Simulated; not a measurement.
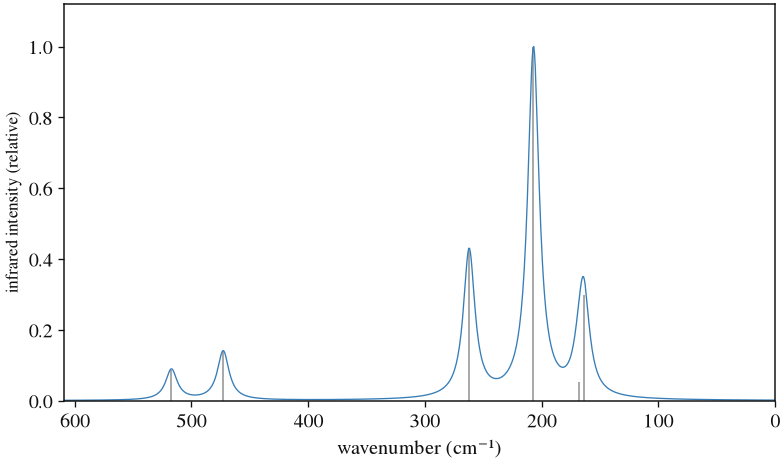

Infrared spectrum of the zone-centre phonons for BaTiO₃, space group R3m (No. 160). Lines are broadened by Lorentzians of 12 cm⁻¹ full width; the spectrum is scaled to its strongest line. These are zero-field (TO) frequencies; inactive modes don't show.

The strongest infrared line is at 206.9 cm⁻¹, followed by 262.0 (42 % of it), 163.9 (30 % of it) and 472.7 (14 % of it).

Method: perturbation theory at the zone centre of a relaxed insulator, optical modes (intensities summed over a level), dielectric tensors and Born charges, a negative frequency is imaginary, spin-unpolarised plane waves. Level: PBEsol.

```
            setting   value
periodic directions       3
         potentials     PAW
        wave cutoff  420 eV
             k mesh   6×6×6
```

Starting cell:
```
CELL_PARAMETERS angstrom
2.81733 1.62658 2.30840
-2.81733 1.62658 2.30840
0.00000 -3.25317 2.30840
ATOMIC_POSITIONS crystal
Ba 0.00043 0.00043 0.00043
Ti 0.51148 0.51148 0.51148
O 0.48849 0.98220 0.48849
O 0.48849 0.48849 0.98220
O 0.98220 0.48849 0.48849
```

Run time: the PBEsol phonon run behind this needed 36 s (wall time) on 4 threads of AMD EPYC 9R45 (Zen 5), with a peak memory of 1.1 GiB. Launch command: `dft run input.yaml --threads 4 --pin off --max-ram 6451MiB --backend cpu --events-out ev --progress --plain --runs-dir out`. The host was shared, and the program was a development build.
